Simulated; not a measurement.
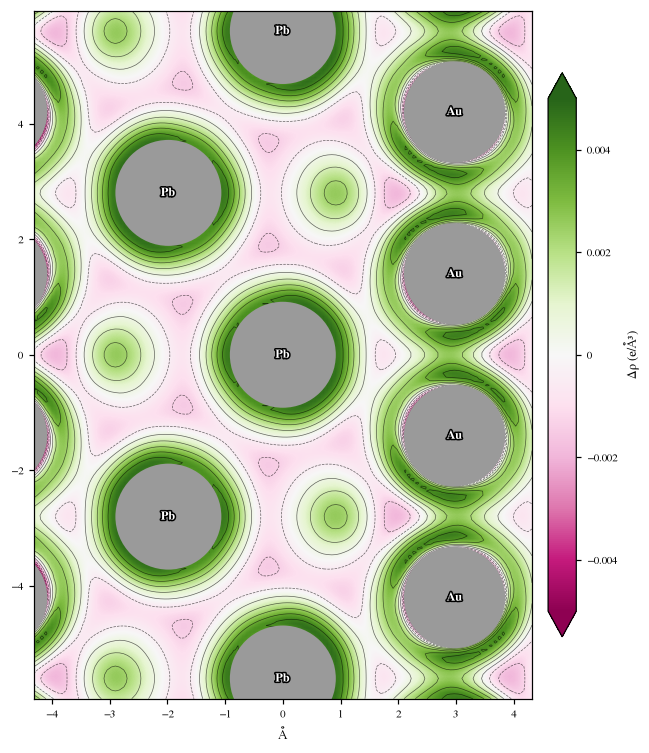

PbAu2: difference of two self-consistent densities at the same geometry, ρ(LDA) − ρ(PBE), on the (101) plane of the conventional cell. Grey discs cover the cores, where the PAW densities can't be compared. Cores are masked to 0.9 Å (Pb) and 0.9 Å (Au).

Space group Fd-3m. Spin-orbit coupling, left out here, splits and shifts the levels of such heavy elements, by tenths of an eV up to several eV.

Both runs: unnamed code, scalar-relativistic, plane waves and PAW, same cutoff, k-points and PAW files (made with PBE).

### What differs between the two levels of theory?

Against PBE, and outside the masked cores, the largest gain lies at the edge of the masked core of Pb, and the largest loss, 0.002 e/Å³, lies 1.7 Å from a gold nucleus. Bader charges are Pb +0.58 and Au −0.29 e with PBE and Pb +0.57 and Au −0.29 e with LDA. Among metals such charges hang on how the charge between the atoms is shared out. At this volume the pressure is 7 GPa with PBE and −2 GPa with LDA.

Time and hardware: of two timed runs behind this (inputs of 6 atoms), the shorter took 17 s of wall time and the longer 19 s, on 2 threads of Arm Neoverse V1. The hosts were shared with other jobs. The program was a development build.
